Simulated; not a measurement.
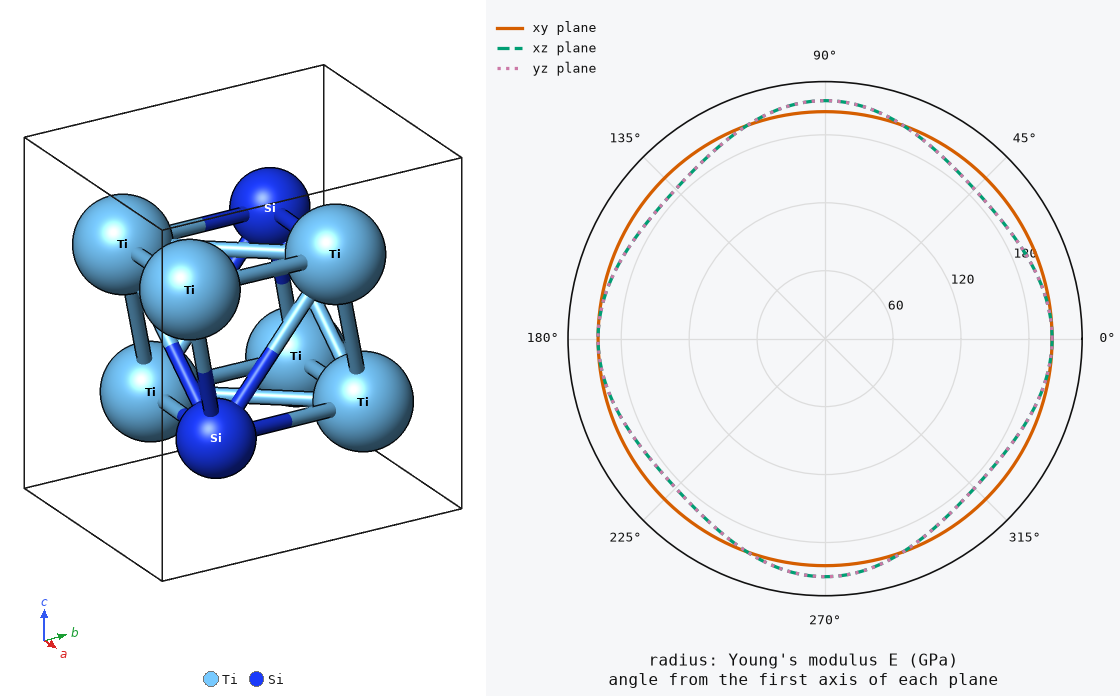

Figure. Young's modulus as a function of direction in the xy, xz and yz planes for Ti₃Si, space group P6_3/mmc (No. 194). The cell is drawn beside the plot.

Over all directions E runs from 186 to 210 GPa, a ratio of 1.13. E is 200 GPa along x, 200 GPa along y and 210 GPa along z, and 187 GPa along the body diagonal x + y + z. The Hill averages are K = 142 GPa and G = 76 GPa with the ions clamped, Poisson's ratio 0.27; K/G = 1.86.

Computed with an electronic-structure code: elastic stress-strain coefficients at zero temperature from small strains of the given cell, Voigt order xx yy zz yz xz xy, Cartesian axes of the cell vectors; plane waves with PAW datasets, Γ-centred k mesh. Level: PBEsol, no spin polarisation.

wave cutoff 420 eV; k mesh 6×6×8; occupations Fermi–Dirac; smearing width 0.15 eV; ions clamped; strain amplitude 0.005.

Starting cell:
```
CELL_PARAMETERS angstrom
5.57985 0.00000 0.00000
-2.78992 4.83229 0.00000
0.00000 0.00000 4.48810
ATOMIC_POSITIONS crystal
Ti 0.34268 0.17134 0.75000
Ti 0.82866 0.17134 0.75000
Ti 0.82866 0.65732 0.75000
Ti 0.65732 0.82866 0.25000
Ti 0.17134 0.82866 0.25000
Ti 0.17134 0.34268 0.25000
Si 0.33333 0.66667 0.75000
Si 0.66667 0.33333 0.25000
```

Caveats: metal sensitive to the k mesh.

Run time: the PBEsol elastic-constant run behind this (8 atoms in its input) needed 1.7 min of wall time on 2 threads of Intel Xeon Platinum 8259CL (Skylake/Cascade Lake), with a peak memory of 0.82 GiB. Launch command: `dft run input.yaml --threads 2 --pin off --max-ram 7168MiB --backend cpu --events-out ev --progress --plain --runs-dir out`. The host was shared, and the program was a development build.
